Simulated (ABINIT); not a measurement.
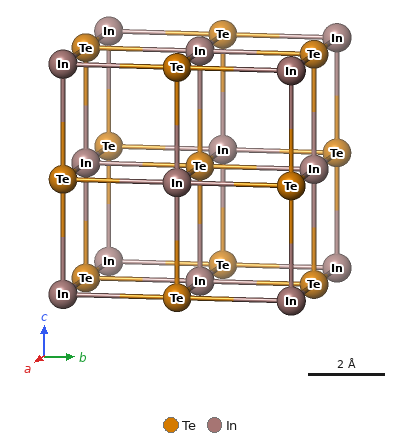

**Figure 1.** The input geometry (ball-and-stick view of the cell 4 times as large as that of the calculation, set on its symmetry axes, seen slightly off an axis).

# InTe: geometry relaxation (part 1 of 3)

System: InTe (Fm-3m, 2 atoms in the cell).
Method: Kohn-Sham DFT of a periodic cell, PBE, JTH PAW PBE v2.0, no spin polarisation (ABINIT 10.8.3).

The structure derives from an entry of the Crystallography Open Database.

### What the program printed
```
.Version 10.8.3 of ABINIT
 Symmetries : space group Fm -3 m (#225); Bravais cF (face-center cubic)
================================================================================
 Values of the parameters that define the memory need of the present run
     intxc =       0    ionmov =       2      iscf =      17    lmnmax =      18
     lnmax =       6     mgfft =      40  mpssoang =       3    mqgrid =    3001
     natom =       2  nloc_mem =       2    nspden =       1   nspinor =       1
    nsppol =       1      nsym =      48    n1xccc =       1    ntypat =       2
    occopt =       3   xclevel =       2
       mpw =        2469          nfft =       64000          nkpt =          29
 PAW method is used; the additional fine FFT grid is defined by:
   mgfftf=        54    nfftf =    157464
================================================================================
================================================================================

--------------------------------------------------------------------------------
------------- Echo of variables that govern the present computation ------------
--------------------------------------------------------------------------------
 -outvars: echo values of preprocessed input variables --------
            acell      8.2312270490E+00  8.2312270490E+00  8.2312270490E+00 Bohr
              amu      1.27600000E+02  1.14820000E+02
          chkprim           0
      chksymtnons           0
          dilatmx      1.08000000E+00
             ecut      2.20000000E+01 Hartree
           ecutsm      5.00000000E-01 Hartree
           enunit           2
           ionmov           2
              ixc          11
         kptrlatt        8    0    0      0    8    0      0    0    8
          kptrlen      6.58498164E+01
            natom           2
            nband          14
            ngfft          40      40      40
          ngfftdg          54      54      54
             nkpt          29
            nstep         100
             nsym          48
            ntime          60
           ntypat           2
           occopt           3
          optcell           2
        pawecutdg      4.40000000E+01 Hartree
         pawxcdev           0
           prtden           0
        prtebands           0
           prteig           0
            prtwf           0
            rprim      0.0000000000E+00  7.0710678120E-01  7.0710678120E-01
                       7.0710678120E-01  0.0000000000E+00  7.0710678120E-01
                       7.0710678120E-01  7.0710678120E-01  0.0000000000E+00
          spgroup         225
           tolsym      1.00000000E-06
           tolvrs      1.00000000E-09
           tsmear      1.83746611E-03 Hartree
            typat      1  2
           useylm           1
           xangst      3.0799999980E+00  3.0799999980E+00  3.0799999980E+00
                       0.0000000000E+00  0.0000000000E+00  0.0000000000E+00
            xcart      5.8203564639E+00  5.8203564639E+00  5.8203564639E+00
                       0.0000000000E+00  0.0000000000E+00  0.0000000000E+00
             xred      5.0000000000E-01  5.0000000000E-01  5.0000000000E-01
                       0.0000000000E+00  0.0000000000E+00  0.0000000000E+00
            znucl       52.00000   49.00000

================================================================================

 chkinp: Checking input parameters for consistency.

================================================================================
== DATASET  1 ==================================================================

--- !DatasetInfo
iteration_state: {dtset: 1, }
dimensions: {natom: 2, nkpt: 29, mband: 14, nsppol: 1, nspinor: 1, nspden: 1, mpw: 2469, }
cutoff_energies: {ecut:  22.0, pawecutdg:  44.0, }
electrons: {nelect:   1.90000000E+01, charge:   0.00000000E+00, occopt:   3.00000000E+00, tsmear:   1.83746611E-03, }
meta: {optdriver: 0, ionmov: 2, optcell: 2, iscf: 17, paral_kgb: 0, }
...

 Exchange-correlation functional for the present dataset will be:
  GGA: Perdew-Burke-Ernzerhof functional - ixc=11
  J.P.Perdew, K.Burke, M.Ernzerhof, PRL 77, 3865 (1996)

 Real(R)+Recip(G) space primitive vectors, cartesian coordinates (Bohr,Bohr^-1):
 R(1)=  0.0000000  5.8203565  5.8203565  G(1)= -0.0859054  0.0859054  0.0859054
 R(2)=  5.8203565  0.0000000  5.8203565  G(2)=  0.0859054 -0.0859054  0.0859054
 R(3)=  5.8203565  5.8203565  0.0000000  G(3)=  0.0859054  0.0859054 -0.0859054
 Unit cell volume ucvol=  3.9434719E+02 bohr^3
 Angles (23,13,12)=  6.00000000E+01  6.00000000E+01  6.00000000E+01 degrees

 Coarse grid specifications (used for wave-functions):

 getcut: wavevector=  0.0000  0.0000  0.0000  ngfft=  40  40  40
         ecut(hartree)=     25.661   => boxcut(ratio)=   2.13106

 Fine grid specifications (used for densities):

 getcut: wavevector=  0.0000  0.0000  0.0000  ngfft=  54  54  54
         ecut(hartree)=     51.322   => boxcut(ratio)=   2.03499

--- Pseudopotential description ------------------------------------------------
- pspini: atom type   1  psp file is ./Te.GGA_PBE-JTH.xml
 Pseudopotential format is: paw10
 basis_size (lnmax)=  4 (lmn_size=  8), orbitals=   0   0   1   1
 Spheres core radius: rc_sph= 2.31107438
 Shapefunction is SIN type: shapef(r)=[sin(pi*r/rshp)/(pi*r/rshp)]**2
 Radius for shape functions =  2.10488624
 Compensation charge density is not taken into account in XC energy/potential

- pspini: atom type   2  psp file is ./In.GGA_PBE-JTH.xml
 Pseudopotential format is: paw10
 basis_size (lnmax)=  6 (lmn_size= 18), orbitals=   0   0   1   1   2   2
 Spheres core radius: rc_sph= 2.50644782
 Shapefunction is BESSEL type: shapef(r,l)=aa(1,l)*jl(q(1,l)*r)+aa(2,l)*jl(q(2,l)*r)
 Radius for shape functions =  1.40569481
 Compensation charge density is not taken into account in XC energy/potential

   2.58042277E+03                                ecore*ucvol(ha*bohr**3)
--------------------------------------------------------------------------------

================================================================================

=== [ionmov= 2] Broyden-Fletcher-Goldfarb-Shanno method (forces)
================================================================================

--- Iteration: ( 1/60) Internal Cycle: (1/1)
--------------------------------------------------------------------------------

---SELF-CONSISTENT-FIELD CONVERGENCE--------------------------------------------

--- !BeginCycle
iteration_state: {dtset: 1, itime: 1, icycle: 1, }
solver: {iscf: 17, nstep: 100, nline: 4, wfoptalg: 10, }
tolerances: {tolvrs: 1.00E-09, }
...

     iter   Etot(hartree)      deltaE(h)  residm     nres2
 ETOT  1  -66.321944765899    -6.632E+01 1.244E-01 1.436E+00
 ETOT  2  -66.380753532883    -5.881E-02 4.611E-02 5.771E-01
 ETOT  3  -66.380575367478     1.782E-04 5.608E-03 1.560E-01
 ETOT  4  -66.380569688086     5.679E-06 1.072E-03 2.919E-03
 ETOT  5  -66.380581892828    -1.220E-05 2.752E-04 1.149E-04
 ETOT  6  -66.380582827745    -9.349E-07 6.482E-04 2.195E-05
 ETOT  7  -66.380582842911    -1.517E-08 1.536E-04 5.333E-06
 ETOT  8  -66.380582870732    -2.782E-08 2.134E-04 1.694E-07
 ETOT  9  -66.380582871730    -9.984E-10 1.330E-04 5.747E-09
 ETOT 10  -66.380582871777    -4.727E-11 1.179E-04 6.904E-10

 At SCF step   10       nres2   =  6.90E-10 < tolvrs=  1.00E-09 =>converged.

 Cartesian components of stress tensor (hartree/bohr^3)
  sigma(1 1)= -1.01294006E-04  sigma(3 2)=  0.00000000E+00
  sigma(2 2)= -1.01294006E-04  sigma(3 1)=  0.00000000E+00
  sigma(3 3)= -1.01294006E-04  sigma(2 1)=  0.00000000E+00

--- !ResultsGS
iteration_state: {dtset: 1, itime: 1, icycle: 1, }
comment   : Summary of ground state results
lattice_vectors:
- [  0.0000000,   5.8203565,   5.8203565, ]
- [  5.8203565,   0.0000000,   5.8203565, ]
- [  5.8203565,   5.8203565,   0.0000000, ]
lattice_lengths: [   8.23123,    8.23123,    8.23123, ]
lattice_angles: [ 60.000,  60.000,  60.000, ] # degrees, (23, 13, 12)
lattice_volume:   3.9434719E+02
convergence: {deltae: -4.727E-11, res2:  6.904E-10, residm:  1.179E-04, diffor: null, }
etotal    :  -6.63805829E+01
entropy   :   0.00000000E+00
fermie    :  -4.18011038E-02
cartesian_stress_tensor: # hartree/bohr^3
- [ -1.01294006E-04,   0.00000000E+00,   0.00000000E+00, ]
- [  0.00000000E+00,  -1.01294006E-04,   0.00000000E+00, ]
- [  0.00000000E+00,   0.00000000E+00,  -1.01294006E-04, ]
pressure_GPa:   2.9802E+00
xred      :
- [  5.0000E-01,   5.0000E-01,   5.0000E-01, Te]
- [  0.0000E+00,   0.0000E+00,   0.0000E+00, In]
cartesian_forces: # hartree/bohr
- [ -0.00000000E+00,  -0.00000000E+00,  -0.00000000E+00, ]
- [ -0.00000000E+00,  -0.00000000E+00,  -0.00000000E+00, ]
force_length_stats: {min:   0.00000000E+00, max:   0.00000000E+00, mean:   0.00000000E+00, }
...

 Integrated electronic density in atomic spheres:
 ------------------------------------------------
 Atom  Sphere_radius  Integrated_density
    1        2.31107          3.14450948
    2        2.50645         11.08713817

---OUTPUT-----------------------------------------------------------------------

 Cartesian coordinates (xcart) [bohr]
  5.82035646394476E+00  5.82035646394476E+00  5.82035646394476E+00
  0.00000000000000E+00  0.00000000000000E+00  0.00000000000000E+00
 Reduced coordinates (xred)
  5.00000000000000E-01  5.00000000000000E-01  5.00000000000000E-01
  0.00000000000000E+00  0.00000000000000E+00  0.00000000000000E+00
 Cartesian forces (fcart) [Ha/bohr]; max,rms= 0.00000E+00 0.00000E+00 (free atoms)
 -0.00000000000000E+00 -0.00000000000000E+00 -0.00000000000000E+00
 -0.00000000000000E+00 -0.00000000000000E+00 -0.00000000000000E+00
 Gradient of E wrt nuclear positions in reduced coordinates (gred)
  0.00000000000000E+00  0.00000000000000E+00  0.00000000000000E+00
  0.00000000000000E+00  0.00000000000000E+00  0.00000000000000E+00
 Scale of Primitive Cell (acell) [bohr]
  8.23122704900000E+00  8.23122704900000E+00  8.23122704900000E+00
 Real space primitive translations (rprimd) [bohr]
  0.00000000000000E+00  5.82035646394476E+00  5.82035646394476E+00
  5.82035646394476E+00  0.00000000000000E+00  5.82035646394476E+00
  5.82035646394476E+00  5.82035646394476E+00  0.00000000000000E+00
 Unitary Cell Volume (ucvol) [Bohr^3]=  3.94347186173190E+02
 Angles (23,13,12)= [degrees]
  6.00000000000000E+01  6.00000000000000E+01  6.00000000000000E+01
 Lengths [Bohr]
  8.23122704915660E+00  8.23122704915660E+00  8.23122704915660E+00
 Stress tensor in cartesian coordinates (strten) [Ha/bohr^3]
 -1.01294005813116E-04  0.00000000000000E+00  0.00000000000000E+00
  0.00000000000000E+00 -1.01294005813109E-04  0.00000000000000E+00
  0.00000000000000E+00  0.00000000000000E+00 -1.01294005813102E-04
 Total energy (etotal) [Ha]= -6.63805828717772E+01

--- Iteration: ( 2/60) Internal Cycle: (1/1)
--------------------------------------------------------------------------------

---SELF-CONSISTENT-FIELD CONVERGENCE--------------------------------------------

--- !BeginCycle
iteration_state: {dtset: 1, itime: 2, icycle: 1, }
solver: {iscf: 17, nstep: 100, nline: 4, wfoptalg: 10, }
tolerances: {tolvrs: 1.00E-09, }
...

     iter   Etot(hartree)      deltaE(h)  residm     nres2
 ETOT  1  -66.383020646094    -6.638E+01 2.556E-05 7.967E-01
 ETOT  2  -66.380876853455     2.144E-03 4.252E-05 8.800E-02
 ETOT  3  -66.380914686011    -3.783E-05 9.779E-05 2.425E-02
 ETOT  4  -66.380918986453    -4.300E-06 3.696E-05 2.182E-04
 ETOT  5  -66.380919784430    -7.980E-07 4.761E-05 2.202E-05
 ETOT  6  -66.380919909236    -1.248E-07 2.411E-05 2.486E-06
 ETOT  7  -66.380919939062    -2.983E-08 2.950E-05 6.345E-08
 ETOT  8  -66.380919939918    -8.561E-10 1.474E-05 7.427E-09
 ETOT  9  -66.380919939967    -4.852E-11 1.772E-05 7.500E-10

 At SCF step    9       nres2   =  7.50E-10 < tolvrs=  1.00E-09 =>converged.

 Cartesian components of stress tensor (hartree/bohr^3)
  sigma(1 1)= -8.47643269E-05  sigma(3 2)=  0.00000000E+00
  sigma(2 2)= -8.47643269E-05  sigma(3 1)=  0.00000000E+00
  sigma(3 3)= -8.47643269E-05  sigma(2 1)=  0.00000000E+00

--- !ResultsGS
iteration_state: {dtset: 1, itime: 2, icycle: 1, }
comment   : Summary of ground state results
lattice_vectors:
- [  0.0000000,   5.8380435,   5.8380435, ]
- [  5.8380435,   0.0000000,   5.8380435, ]
- [  5.8380435,   5.8380435,   0.0000000, ]
lattice_lengths: [   8.25624,    8.25624,    8.25624, ]
lattice_angles: [ 60.000,  60.000,  60.000, ] # degrees, (23, 13, 12)
lattice_volume:   3.9795317E+02
convergence: {deltae: -4.852E-11, res2:  7.500E-10, residm:  1.772E-05, diffor: null, }
etotal    :  -6.63809199E+01
entropy   :   0.00000000E+00
fermie    :  -4.35531341E-02
cartesian_stress_tensor: # hartree/bohr^3
- [ -8.47643269E-05,   0.00000000E+00,   0.00000000E+00, ]
- [  0.00000000E+00,  -8.47643269E-05,   0.00000000E+00, ]
- [  0.00000000E+00,   0.00000000E+00,  -8.47643269E-05, ]
pressure_GPa:   2.4939E+00
xred      :
- [  5.0000E-01,   5.0000E-01,   5.0000E-01, Te]
- [  0.0000E+00,   0.0000E+00,   0.0000E+00, In]
cartesian_forces: # hartree/bohr
- [ -0.00000000E+00,  -0.00000000E+00,  -0.00000000E+00, ]
- [ -0.00000000E+00,  -0.00000000E+00,  -0.00000000E+00, ]
force_length_stats: {min:   0.00000000E+00, max:   0.00000000E+00, mean:   0.00000000E+00, }
...

 Integrated electronic density in atomic spheres:
 ------------------------------------------------
 Atom  Sphere_radius  Integrated_density
    1        2.31107          3.12634722
    2        2.50645         11.08845048

---OUTPUT-----------------------------------------------------------------------

 Cartesian coordinates (xcart) [bohr]
  5.83804348058956E+00  5.83804348058956E+00  5.83804348058956E+00
  0.00000000000000E+00  0.00000000000000E+00  0.00000000000000E+00
 Reduced coordinates (xred)
  5.00000000000000E-01  5.00000000000000E-01  5.00000000000000E-01
  0.00000000000000E+00  0.00000000000000E+00  0.00000000000000E+00
 Cartesian forces (fcart) [Ha/bohr]; max,rms= 0.00000E+00 0.00000E+00 (free atoms)
 -0.00000000000000E+00 -0.00000000000000E+00 -0.00000000000000E+00
 -0.00000000000000E+00 -0.00000000000000E+00 -0.00000000000000E+00
 Gradient of E wrt nuclear positions in reduced coordinates (gred)
  0.00000000000000E+00  0.00000000000000E+00  0.00000000000000E+00
  0.00000000000000E+00  0.00000000000000E+00  0.00000000000000E+00
 Scale of Primitive Cell (acell) [bohr]
  8.25624026797359E+00  8.25624026797359E+00  8.25624026797359E+00
 Real space primitive translations (rprimd) [bohr]
  0.00000000000000E+00  5.83804348058956E+00  5.83804348058956E+00
  5.83804348058956E+00  0.00000000000000E+00  5.83804348058956E+00
  5.83804348058956E+00  5.83804348058956E+00  0.00000000000000E+00
 Unitary Cell Volume (ucvol) [Bohr^3]=  3.97953172506599E+02
 Angles (23,13,12)= [degrees]
  6.00000000000000E+01  6.00000000000000E+01  6.00000000000000E+01
 Lengths [Bohr]
  8.25624026797359E+00  8.25624026797359E+00  8.25624026797359E+00
 Stress tensor in cartesian coordinates (strten) [Ha/bohr^3]
 -8.47643268793719E-05  0.00000000000000E+00  0.00000000000000E+00
  0.00000000000000E+00 -8.47643268793823E-05  0.00000000000000E+00
  0.00000000000000E+00  0.00000000000000E+00 -8.47643268793788E-05
 Total energy (etotal) [Ha]= -6.63809199399666E+01

 Difference of energy with previous step (new-old):
           Absolute (Ha)=-3.37068E-04
           Relative     =-5.07780E-06

--- Iteration: ( 3/60) Internal Cycle: (1/1)
--------------------------------------------------------------------------------

---SELF-CONSISTENT-FIELD CONVERGENCE--------------------------------------------

--- !BeginCycle
iteration_state: {dtset: 1, itime: 3, icycle: 1, }
solver: {iscf: 17, nstep: 100, nline: 4, wfoptalg: 10, }
tolerances: {tolvrs: 1.00E-09, }
...

     iter   Etot(hartree)      deltaE(h)  residm     nres2
 ETOT  1  -66.446912808761    -6.645E+01 7.101E-05 2.498E+01
 ETOT  2  -66.380203225359     6.671E-02 8.060E-05 3.359E+00
 ETOT  3  -66.381530116221    -1.327E-03 4.892E-05 8.550E-01
 ETOT  4  -66.381757597288    -2.275E-04 1.454E-05 7.369E-03
 ETOT  5  -66.381797685465    -4.009E-05 9.118E-06 5.597E-04
 ETOT  6  -66.381803566883    -5.881E-06 6.523E-06 5.272E-05
 ETOT  7  -66.381804494889    -9.280E-07 2.308E-06 2.298E-06
 ETOT  8  -66.381804513910    -1.902E-08 2.068E-06 1.317E-07
 ETOT  9  -66.381804514436    -5.260E-10 7.520E-07 1.337E-08
 ETOT 10  -66.381804514572    -1.361E-10 7.010E-07 3.428E-10

 At SCF step   10       nres2   =  3.43E-10 < tolvrs=  1.00E-09 =>converged.

 Cartesian components of stress tensor (hartree/bohr^3)
  sigma(1 1)= -7.05671893E-06  sigma(3 2)=  0.00000000E+00
  sigma(2 2)= -7.05671893E-06  sigma(3 1)=  0.00000000E+00
  sigma(3 3)= -7.05671893E-06  sigma(2 1)=  0.00000000E+00

--- !ResultsGS
iteration_state: {dtset: 1, itime: 3, icycle: 1, }
comment   : Summary of ground state results
lattice_vectors:
- [  0.0000000,   5.9340751,   5.9340751, ]
- [  5.9340751,   0.0000000,   5.9340751, ]
- [  5.9340751,   5.9340751,   0.0000000, ]
lattice_lengths: [   8.39205,    8.39205,    8.39205, ]
lattice_angles: [ 60.000,  60.000,  60.000, ] # degrees, (23, 13, 12)
lattice_volume:   4.1791610E+02
convergence: {deltae: -1.361E-10, res2:  3.428E-10, residm:  7.010E-07, diffor: null, }
etotal    :  -6.63818045E+01
entropy   :   0.00000000E+00
fermie    :  -5.27320585E-02
cartesian_stress_tensor: # hartree/bohr^3
- [ -7.05671893E-06,   0.00000000E+00,   0.00000000E+00, ]
- [  0.00000000E+00,  -7.05671893E-06,   0.00000000E+00, ]
- [  0.00000000E+00,   0.00000000E+00,  -7.05671893E-06, ]
pressure_GPa:   2.0762E-01
xred      :
- [  5.0000E-01,   5.0000E-01,   5.0000E-01, Te]
- [  0.0000E+00,   0.0000E+00,   0.0000E+00, In]
cartesian_forces: # hartree/bohr
- [ -0.00000000E+00,  -0.00000000E+00,  -0.00000000E+00, ]
- [ -0.00000000E+00,  -0.00000000E+00,  -0.00000000E+00, ]
force_length_stats: {min:   0.00000000E+00, max:   0.00000000E+00, mean:   0.00000000E+00, }
...

 Integrated electronic density in atomic spheres:
```

The PBE cell relaxation behind this (2 atoms in its input) took 2 min of wall time on one thread of Arm Neoverse V2. Command: `abinit run.abi > log 2>&1`. The host was shared with other jobs.
